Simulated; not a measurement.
CoSn

```
CELL_PARAMETERS angstrom
3.97360 0.00000 0.00000
-1.98680 3.44124 0.00000
0.00000 0.00000 4.87849
ATOMIC_POSITIONS crystal
Co 0.00000 0.00000 0.00000
Co 0.00000 0.00000 0.50000
Sn 0.33333 0.66667 0.25000
Sn 0.66667 0.33333 0.75000
```

Space group P6₃/mmc; spin-polarised.

Level of theory: DFT PBEsol, scalar-relativistic, plane waves, PAW.

**Predict the valence pseudo-density, electron localisation function and spin density between the atoms.**

Co–Co (2.44 Å): ρ at the midpoint is about 0.41 e/Å³; the ELF is about 0.30 at the midpoint.
Co–Sn (2.60 Å): ρ is about 0.36 e/Å³ halfway; the ELF is about 0.40 at the midpoint.
The largest spin moments sit on Co: +0.8 μB (×2) in one cell of 4 atoms: parallel main moments (a ferromagnetic arrangement) in this solution. The cell of the calculation (4 atoms) carries 1.4 μB of net spin moment.

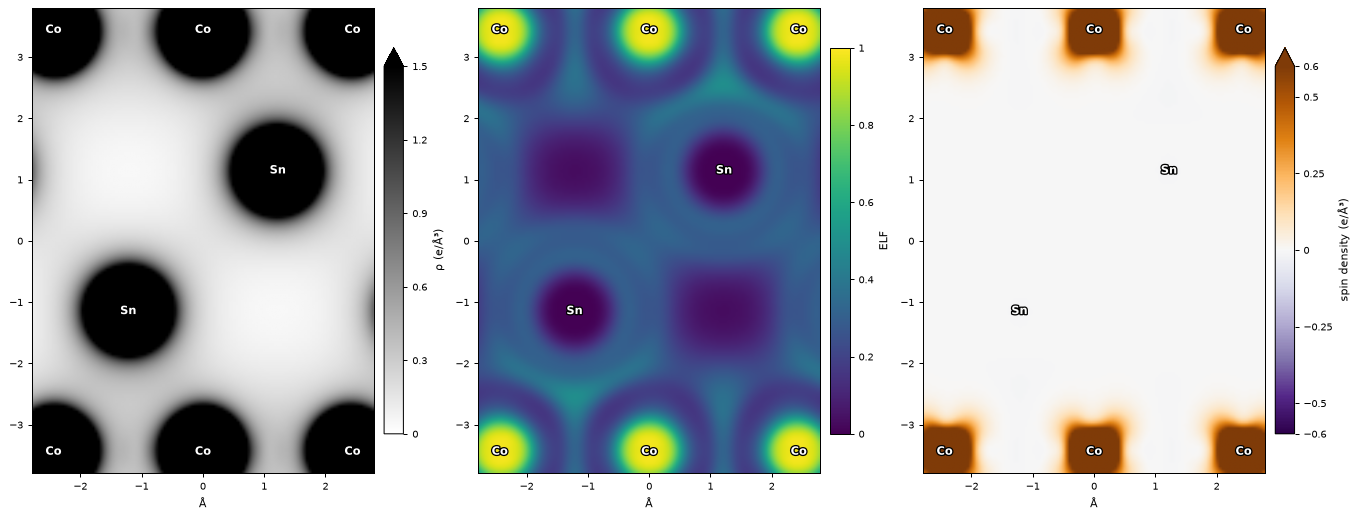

Computed valence pseudo-density, electron localisation function and spin density on the (110) plane of the conventional cell, in this order. 

Core electrons are frozen (PAW), and the valence fields are smoothed inside the atomic spheres.

The PBEsol cell relaxation behind this (4 atoms in its input) took 1.8 min (wall time) on 2 threads of Intel Xeon Platinum 8488C (Sapphire Rapids), with a peak memory of 0.79 GiB. The command was `dft run input.yaml --threads 2 --pin off --max-ram 5120MiB --backend cpu --events-out ev --progress --plain --runs-dir out`. The host was shared, and the program was a development build.
